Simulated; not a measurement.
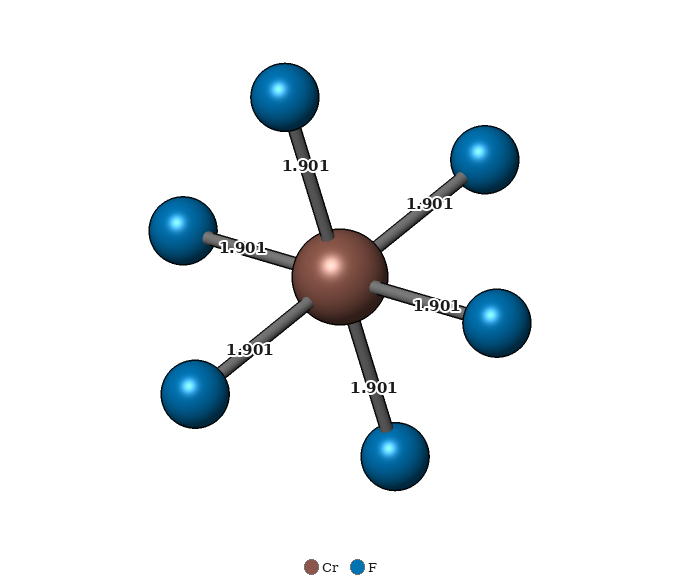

The surroundings of site Cr1 (at 0.333, 0.667, 0.167) in CrF$_{3}$ (R-3c, No. 167), with bond lengths in Å.

The cell is taken from the input geometry of an electronic-structure calculation (not necessarily at equilibrium).

```yaml
crystal:
  lattice:
    - [4.91060, 0.00000, 0.00000]
    - [-2.45530, 4.25271, 0.00000]
    - [0.00000, 0.00000, 13.22859]
  atoms:
    - { symbol: Cr, position: [0.33333, 0.66667, 0.16667] }
    - { symbol: Cr, position: [0.00000, 0.00000, 0.00000] }
    - { symbol: F, position: [0.29377, 0.33333, 0.08333] }
    - { symbol: F, position: [0.66667, 0.96043, 0.08333] }
    - { symbol: F, position: [0.03957, 0.70623, 0.08333] }
    - { symbol: F, position: [0.37290, 0.00000, 0.25000] }
    - { symbol: F, position: [0.00000, 0.37290, 0.25000] }
    - { symbol: F, position: [0.62710, 0.62710, 0.25000] }
    - { symbol: Cr, position: [0.00000, 0.00000, 0.50000] }
    - { symbol: Cr, position: [0.66667, 0.33333, 0.33333] }
    - { symbol: F, position: [0.96043, 0.66667, 0.41667] }
    - { symbol: F, position: [0.33333, 0.29377, 0.41667] }
    - { symbol: F, position: [0.70623, 0.03957, 0.41667] }
    - { symbol: F, position: [0.03957, 0.33333, 0.58333] }
    - { symbol: F, position: [0.66667, 0.70623, 0.58333] }
    - { symbol: F, position: [0.29377, 0.96043, 0.58333] }
    - { symbol: Cr, position: [0.66667, 0.33333, 0.83333] }
    - { symbol: Cr, position: [0.33333, 0.66667, 0.66667] }
    - { symbol: F, position: [0.62710, 0.00000, 0.75000] }
    - { symbol: F, position: [0.00000, 0.62710, 0.75000] }
    - { symbol: F, position: [0.37290, 0.37290, 0.75000] }
    - { symbol: F, position: [0.70623, 0.66667, 0.91667] }
    - { symbol: F, position: [0.33333, 0.03957, 0.91667] }
    - { symbol: F, position: [0.96043, 0.29377, 0.91667] }
```

Bond valence s = exp((R0 − d)/b), R0 fitted to published crystal structures with b = 0.37 Å; R0 in Å: Cr3+–F 1.645; Cr4+–F 1.685.

Question: Which oxidation state of Cr do these bonds support?

Answer: With the Cr3+ parameters the computed sum is 6 × 0.501 = 3.00. With the Cr4+ parameters the computed sum is 6 × 0.558 = 3.35. The sum matches its own assumption best for Cr3+, which also balances the formula's charge.

Question: And over the whole structure?

Answer:
```csv
site,"x, y, z",formal valence,bond-valence sum,difference
Cr1,"0.333, 0.667, 0.167",+3,3.06,0.06
F1,"0.294, 0.333, 0.083",−1,1.02,0.02
```

These sums include all anions within 5 Å. The global instability index (root mean square of the differences over all atoms) is 0.04 v.u.: little strain. The cell was not relaxed for this table, and a volume that is off by a few per cent shifts all sums together.

Run time: the run behind this (8 atoms in its input) took 5.3 s (wall time) on 2 threads (processor not recorded). The program was a development build.
